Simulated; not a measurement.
**Geometry relaxation, with input and output: AlNi$_{2}$ (part 2 of 2)**

The same run, continued: AlNi$_{2}$ (P-3m1, 6 atoms in the cell); DFT PBE, scalar-relativistic, plane waves, PAW, no spin polarisation; cutoff 420 eV, 12×12×8 k-mesh, Gaussian smearing of 0.1 eV. The structure derives from a Materials Project entry. It belongs to a series of runs on one base structure; here: volume × 0.88, shape and atoms relaxed.

Geometry of the input (Å; fractional positions):
```
3.8586  0.0000  0.0000
-1.9293  3.3417  0.0000
0.0000  0.0000  4.7579
Al 0.3333  0.6667  0.1904
Al 0.6667  0.3333  0.8096
Ni 0.3333  0.6667  0.6871
Ni 0.6667  0.3333  0.3129
Ni 0.0000  0.0000  0.5000
Ni 0.0000  0.0000  0.0000
```

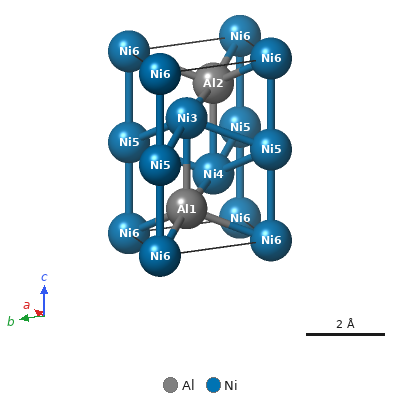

Figure 1. The geometry at step 2 of the log (ball-and-stick view of the cell of the calculation, seen at an oblique angle; atoms are numbered from 1 in the order of the input).

**Output, continued**
```
SCF iter   1: F=—  HF=-24436.187538 eV  |F-HF|=—  |Δ(HF+E_count)|=         —  Δρ=4.47e-4  dr2=9.08e-5  ethr=1.14e-7  ⟨swp⟩=2.0  Hψ=22933  notcnv=0
preconditioner: auto → Kerker (q_TF=auto, 2.840 Å⁻¹)  [metal: Δε(μ)=0.009 eV  Ē_g=7.585 eV  σ=0.100 eV  W_gap=0.05  n_scr=22 (ndim 8)  ℏωp=32.2 eV  f_vac=0.000  D(μ)=2.50/eV (n_scr^D=22)]
SCF iter   2: F=—  HF=-24436.187269 eV  |F-HF|=—  |Δ(HF+E_count)|=   2.69e-4  Δρ=1.65e-4  dr2=1.52e-5  ethr=1.14e-7  ⟨swp⟩=1.0  Hψ=6157  notcnv=0
SCF iter   3: F=—  HF=-24436.187264 eV  |F-HF|=—  |Δ(HF+E_count)|=   4.96e-6  Δρ=4.78e-5  dr2=1.87e-6  ethr=1.95e-8  ⟨swp⟩=1.1  Hψ=6188  notcnv=0
SCF iter   4: F=—  HF=-24436.187264 eV  |F-HF|=—  |Δ(HF+E_count)|=   1.33e-7  Δρ=1.54e-5  dr2=8.18e-8  ethr=2.40e-9  ⟨swp⟩=1.4  Hψ=6454  notcnv=0
iter 5 did not close the SCF: its close was put off for the readings that it lacked (scf_convergence_deferred on its scf_iter line)
SCF iter   5: F=-24436.187264 eV  HF=-24436.187264 eV  |F-HF|=7.27e-9  |Δ(HF+E_count)|=   9.98e-9  Δρ=4.09e-6  dr2=7.68e-9  ethr=1.05e-10  ⟨swp⟩=2.5  Hψ=10317  notcnv=0
SCF iter   6: F=-24436.187264 eV  HF=-24436.187264 eV  |F-HF|=7.35e-10  |Δ(HF+E_count)|=  9.97e-10  Δρ=1.57e-6  dr2=9.07e-10  ethr=9.84e-12  ⟨swp⟩=6.3  Hψ=37460  notcnv=0
SCF 3 converged in 6 iterations: F = -24436.187264 eV  dr2 = 9.07e-10
relax step   3: F+E_penalty+E_count = -24436.18726395 eV  Δ(F+E_penalty+E_count) = -6.518e-5 eV  max|allowed force component| = 3.887e-3 eV/Å  Δτ_max = 0.0027 Å  P = +29.194 GPa  Ω = 61.350 Å³  energy of the carried Pulay correction = +2.079e-17 eV  fix = [volume]  reactions: volume +29.194 GPa  (6 SCF iters, dr2 threshold 1.82e-8 eV, accepted)
Initial wavefunctions: pseudopotential atomic-orbital guess (no wavefunctions were taken with the density)
iter 1 solved again at ethr=1.35e-7 eV; its pass at ethr=3.10e-3 eV (dr2=1.06e-4 eV) is discarded
SCF iter   1: F=—  HF=-24436.187528 eV  |F-HF|=—  |Δ(HF+E_count)|=         —  Δρ=4.66e-6  dr2=9.84e-9  ethr=1.35e-7  ⟨swp⟩=3.0  Hψ=39156  notcnv=0
eigensolver tolerance schedule: the retry pair's looser diagonalisation over-reported the residual by 10723.29 of it (diagonalisation noise at 0.88 of the residual, at the tolerance the schedule requests for it); recorded, not acted on — ethr = c·dr2/N_el stays at c = 1.0e-1
preconditioner: auto → Kerker (q_TF=auto, 2.840 Å⁻¹)  [metal: Δε(μ)=0.008 eV  Ē_g=7.585 eV  σ=0.100 eV  W_gap=0.05  n_scr=22 (ndim 8)  ℏωp=32.2 eV  f_vac=0.000  D(μ)=2.50/eV (n_scr^D=22)]
SCF iter   2: F=—  HF=-24436.187261 eV  |F-HF|=—  |Δ(HF+E_count)|=   2.67e-4  Δρ=2.91e-6  dr2=2.67e-9  ethr=1.26e-11  ⟨swp⟩=3.2  Hψ=15929  notcnv=0
SCF iter   3: F=—  HF=-24436.187261 eV  |F-HF|=—  |Δ(HF+E_count)|=  1.16e-10  Δρ=1.53e-6  dr2=7.85e-10  ethr=3.42e-12  ⟨swp⟩=1.1  Hψ=6819  notcnv=0
iter 4 did not close the SCF: its close was put off for the readings that it lacked (scf_convergence_deferred on its scf_iter line)
SCF iter   4: F=-24436.187261 eV  HF=-24436.187261 eV  |F-HF|=6.55e-11  |Δ(HF+E_count)|=  9.46e-11  Δρ=4.92e-7  dr2=1.21e-10  ethr=1.01e-12  ⟨swp⟩=1.7  Hψ=8515  notcnv=0
iter 5 did not close the SCF: its close was put off for the readings that it lacked (scf_convergence_deferred on its scf_iter line)
SCF iter   5: F=-24436.187261 eV  HF=-24436.187261 eV  |F-HF|=3.64e-12  |Δ(HF+E_count)|=  3.64e-12  Δρ=9.52e-8  dr2=4.51e-12  ethr=1.00e-12  ⟨swp⟩=1.0  Hψ=6157  notcnv=0
iter 6 did not close the SCF: its close was put off for the readings that it lacked (scf_convergence_deferred on its scf_iter line)
SCF iter   6: F=-24436.187261 eV  HF=-24436.187261 eV  |F-HF|=0.00e0  |Δ(HF+E_count)|=    0.00e0  Δρ=9.69e-8  dr2=4.45e-12  ethr=1.00e-12  ⟨swp⟩=1.0  Hψ=6157  notcnv=0
iter 7 did not close the SCF: its close was put off for the readings that it lacked (scf_convergence_deferred on its scf_iter line)
SCF iter   7: F=-24436.187261 eV  HF=-24436.187261 eV  |F-HF|=7.28e-12  |Δ(HF+E_count)|=  3.64e-12  Δρ=3.08e-8  dr2=4.08e-13  ethr=1.00e-12  ⟨swp⟩=1.0  Hψ=6157  notcnv=0
SCF iter   8: F=-24436.187261 eV  HF=-24436.187261 eV  |F-HF|=1.82e-11  |Δ(HF+E_count)|=  7.28e-12  Δρ=2.14e-8  dr2=2.15e-13  ethr=1.00e-12  ⟨swp⟩=3.1  Hψ=23216  notcnv=0
SCF 4 converged in 8 iterations: F = -24436.187261 eV  dr2 = 2.15e-13
relax step   4: F+E_penalty+E_count = -24436.18726121 eV  Δ(F+E_penalty+E_count) = +2.734e-6 eV  max|allowed force component| = 3.895e-3 eV/Å  Δτ_max = 0.0000 Å  P = +29.195 GPa  Ω = 61.350 Å³  fix = [volume]  reactions: volume +29.195 GPa  stress off target by 1.52e-2 GPa on what of the cell is left free  SCF on the basis re-selected at this cell (its energy is not comparable with the rows above)  (8 SCF iters)
basis re-selected at this cell: Δ(F+E_penalty+E_count) = +2.734e-6 eV, ΔP = +0.000 GPa vs the last step (what re-selecting the basis moved, of the pressure what is left beyond the Pulay correction that the steps carried, after the strain that the cell walked since its last selection, with what the two solves' SCF thresholds leave and, on support functions, any second-order correction that the steps lacked; it is no measure of the basis error at this ecutwfc). This SCF's stress stands 1.52e-2 GPa from its target on what of the cell is left free (relax.cell.stress_tol is 1.00e-1 GPa) and its largest allowed force component is 3.89e-3 eV/Å (relax.f_tol is 1.00e-2 eV/Å): within both
SCF converged after 8 iterations
Free energy (F): -24436.187261 eV
Harris-Foulkes:  -24436.187261 eV  (|F-HF|=1.82e-11)
Internal energy: -24436.174756 eV  (E = F + TS)
E sigma→0 (E₀):  -24436.181009 eV
Entropy (-TS):   -0.012505 eV (-2.084 meV/atom)
Fermi energy:    17.605473 eV
--- Per-component energies (eV) ---
  E_band       = -1118.364400
  E_kinetic    = 1204.426134
  E_local      = -16041.623416  (includes V_loc(G=0)·N_el)
  E_nonlocal   = 2568.387024
  E_hartree    = 6890.679789
  E_xc         = -429.175620
  E_vxc        = -509.275388  (∫ρ·V_xc dr)
  E_paw        = -7461.293527  (= ΣΔE_a)
  E_vpaw       = -2121.640439  (= ΣTr[D̂ρ^β])
  E_aug_tail   = 0.002169  (compensation charges beyond the density's cutoff)
  E_ewald      = -11167.577309
  E_smearing   = -0.012505  (= −TS)
  E_closure    = 0.000000  (closes the sum)
  Σ components = -24436.187261   (vs F -24436.187261, Δ=0.00e0)
--- Forces (eV/Å), atoms counted from 1 ---
  atom   1  Al     0.00000000    -0.00000000     0.00130147
  atom   2  Al    -0.00000000    -0.00000000    -0.00130147
  atom   3  Ni    -0.00000000    -0.00000000    -0.00389474
  atom   4  Ni     0.00000000     0.00000000     0.00389474
  atom   5  Ni     0.00000000    -0.00000000     0.00000000
  atom   6  Ni     0.00000000    -0.00000000     0.00000000
  max |Σ_I F_I| component: 2.08e-17 eV/Å
--- Stress (GPa, compression-positive) ---
       29.186973       0.000000      -0.000000
        0.000000      29.186973       0.000000
        0.000000       0.000000      29.209762
  P = ⅓ Tr σ = 29.1946 GPa (291.946 kbar)
--- Band table (eV; the first three rows and the last of 131) ---
  k-point 0: bands = ["-85.8049", "-85.7097", "-85.7063", "-85.3998", "-46.2407", "-46.2407", "-46.2080", "-46.1737", "-46.1575", "-46.1184", "-46.1184", "-46.1161", "-46.1161", "-45.8044", "-45.7901", "-45.7901", "6.2752", "11.9060", "12.0062", "13.2621", "13.2621", "13.7696", "13.7696", "14.0250", "14.3180", "14.3180", "14.5120", "14.5120", "15.7451", "15.7451", "15.9799", "16.0768", "16.0768", "16.1075", "16.8577", "16.8577", "17.0146", "17.0146", "18.4143", "20.8626", "20.8626", "21.7523", "21.7523", "23.0846", "24.7514", "24.8586", "24.8586"]
  k-point 1: bands = ["-85.8048", "-85.7098", "-85.7062", "-85.3998", "-46.2406", "-46.2406", "-46.2054", "-46.1730", "-46.1576", "-46.1191", "-46.1191", "-46.1155", "-46.1155", "-45.8078", "-45.7902", "-45.7902", "6.3805", "10.9714", "12.6995", "13.2743", "13.2743", "13.7131", "13.7131", "14.1201", "14.3563", "14.3563", "14.5191", "14.5191", "15.7381", "15.7381", "15.9041", "16.1189", "16.1189", "16.2372", "16.8502", "16.8502", "16.9902", "16.9902", "18.6556", "20.9515", "20.9515", "21.7867", "21.7867", "23.0827", "24.5382", "24.5515", "24.5515"]
  k-point 2: bands = ["-85.8047", "-85.7099", "-85.7062", "-85.3999", "-46.2404", "-46.2404", "-46.1992", "-46.1706", "-46.1582", "-46.1202", "-46.1202", "-46.1146", "-46.1146", "-45.8163", "-45.7902", "-45.7902", "6.6912", "9.9196", "13.1348", "13.3011", "13.3011", "13.6161", "13.6161", "14.3691", "14.3691", "14.3783", "14.5723", "14.5723", "15.7495", "15.7495", "15.8418", "16.2067", "16.2067", "16.2560", "16.8317", "16.8317", "16.9244", "16.9244", "19.4892", "21.1994", "21.1994", "21.8851", "21.8851", "23.0861", "23.9508", "23.9508", "24.2107"]
  k-point 130: bands = ["-85.8044", "-85.7075", "-85.7075", "-85.4013", "-46.2436", "-46.2436", "-46.1875", "-46.1693", "-46.1693", "-46.1186", "-46.1186", "-46.1134", "-46.1120", "-45.8205", "-45.7907", "-45.7907", "11.0246", "11.0246", "11.8315", "11.8315", "11.9461", "12.7274", "14.3918", "14.3918", "14.4709", "14.7214", "14.7214", "14.8802", "15.0821", "15.0821", "15.6038", "15.7892", "15.8390", "15.8390", "16.6493", "16.6493", "16.7943", "17.0325", "17.0325", "17.2893", "17.7088", "17.7088", "25.9967", "26.3499", "26.3499", "26.4561", "26.4561"]
--- Relaxed structure (3 steps of the walk, 3 accepted, 1 SCFs on fresh bases) ---
  F+E_penalty+E_count = -24436.18726121 eV   max|allowed force component| = 3.895e-3 eV/Å   (the final SCF, on the basis selected at the relaxed cell)
  cell:  # Å, volume = 61.3497 Å³
    - [3.8591870678441493, -2.887165595632866e-11, 1.0551782101569081e-32]
    - [-1.9295935338970711, 3.342154038723849, -1.3595576127792866e-33]
    - [1.3010778329564126e-32, 5.576047855527483e-33, 4.756528481717476]
  atoms:
    - { symbol: Al, position: [0.3333333333333333, 0.6666666666666667, 0.18970434280188384] }
    - { symbol: Al, position: [0.6666666666666665, 0.33333333333333337, 0.8102956571981161] }
    - { symbol: Ni, position: [0.3333333333333333, 0.6666666666666667, 0.6865382575378294] }
    - { symbol: Ni, position: [0.6666666666666665, 0.33333333333333337, 0.3134617424621705] }
    - { symbol: Ni, position: [-7.69990137958698e-35, 5.7033163229631784e-36, 0.5] }
    - { symbol: Ni, position: [-8.891690191777584e-35, 6.303665409557905e-36, 3.038342858517828e-20] }
```

**Trajectory as extended XYZ (Å, eV, eV/Å), 4 frames, from step=1 to step=4**
```
6
Lattice="3.8586 0.0000 0.0000 -1.9293 3.3417 0.0000 0.0000 0.0000 4.7579" Properties=species:S:1:pos:R:3:forces:R:3 step=1 energy=-24436.18716 pressure_GPa=29.21
Al    0.0000    2.2278    0.9061    0.0000   0.0000  -0.0245
Al    1.9293    1.1139    3.8517    0.0000   0.0000   0.0245
Ni    0.0000    2.2278    3.2689    0.0000   0.0000  -0.0028
Ni    1.9293    1.1139    1.4889    0.0000   0.0000   0.0028
Ni    0.0000    0.0000    2.3789    0.0000   0.0000   0.0000
Ni    0.0000    0.0000    0.0000    0.0000   0.0000   0.0000
6
Lattice="3.8588 0.0000 0.0000 -1.9294 3.3419 0.0000 0.0000 0.0000 4.7574" Properties=species:S:1:pos:R:3:forces:R:3 step=2 energy=-24436.18720 pressure_GPa=29.21
Al    0.0000    2.2279    0.9052    0.0000   0.0000  -0.0171
Al    1.9294    1.1140    3.8521    0.0000   0.0000   0.0171
Ni    0.0000    2.2279    3.2682    0.0000   0.0000  -0.0054
Ni    1.9294    1.1140    1.4891    0.0000   0.0000   0.0054
Ni    0.0000    0.0000    2.3787    0.0000   0.0000   0.0000
Ni    0.0000    0.0000    0.0000    0.0000   0.0000   0.0000
6
Lattice="3.8592 0.0000 0.0000 -1.9296 3.3422 0.0000 0.0000 0.0000 4.7565" Properties=species:S:1:pos:R:3:forces:R:3 step=3 energy=-24436.18726 pressure_GPa=29.19
Al    0.0000    2.2281    0.9023    0.0000   0.0000   0.0013
Al    1.9296    1.1141    3.8542    0.0000   0.0000  -0.0013
Ni    0.0000    2.2281    3.2655    0.0000   0.0000  -0.0039
Ni    1.9296    1.1141    1.4910    0.0000   0.0000   0.0039
Ni    0.0000    0.0000    2.3783    0.0000   0.0000   0.0000
Ni    0.0000    0.0000    0.0000    0.0000   0.0000   0.0000
6
Lattice="3.8592 0.0000 0.0000 -1.9296 3.3422 0.0000 0.0000 0.0000 4.7565" Properties=species:S:1:pos:R:3:forces:R:3 step=4 energy=-24436.18726 pressure_GPa=29.19
Al    0.0000    2.2281    0.9023    0.0000   0.0000   0.0013
Al    1.9296    1.1141    3.8542    0.0000   0.0000  -0.0013
Ni    0.0000    2.2281    3.2655    0.0000   0.0000  -0.0039
Ni    1.9296    1.1141    1.4910    0.0000   0.0000   0.0039
Ni    0.0000    0.0000    2.3783    0.0000   0.0000   0.0000
Ni    0.0000    0.0000    0.0000    0.0000   0.0000   0.0000
```

**Results in brief**

| quantity | value |
| --- | --- |
| outcome | converged |
| space group (tolerance 0.01 Å) | P-3m1 (164) |
| electrons treated | 78 |
| free energy | −24436.1873 eV |
| Fermi energy | 17.605 eV |
| gap on the k-point mesh | none (metallic) |
| pressure | 29.19 GPa |
| final volume | 61.35 Å³ |
| largest force (length of the vector) at the end | 0.004 eV/Å |
| final cell | a = 3.859 Å, b = 3.859 Å, c = 4.757 Å, α = 90.00°, β = 90.00°, γ = 120.00° |
| hardware | 1 thread of AMD EPYC (Zen 3), 32 GiB of memory available, shared host |
| wall time | 72 s |
| peak memory | 0.6 GiB |

**Notes**

The run has no spin polarisation, so a magnetic state may lie lower. The cell is under a pressure of 29 GPa at this level, so it is not at its volume of zero pressure.
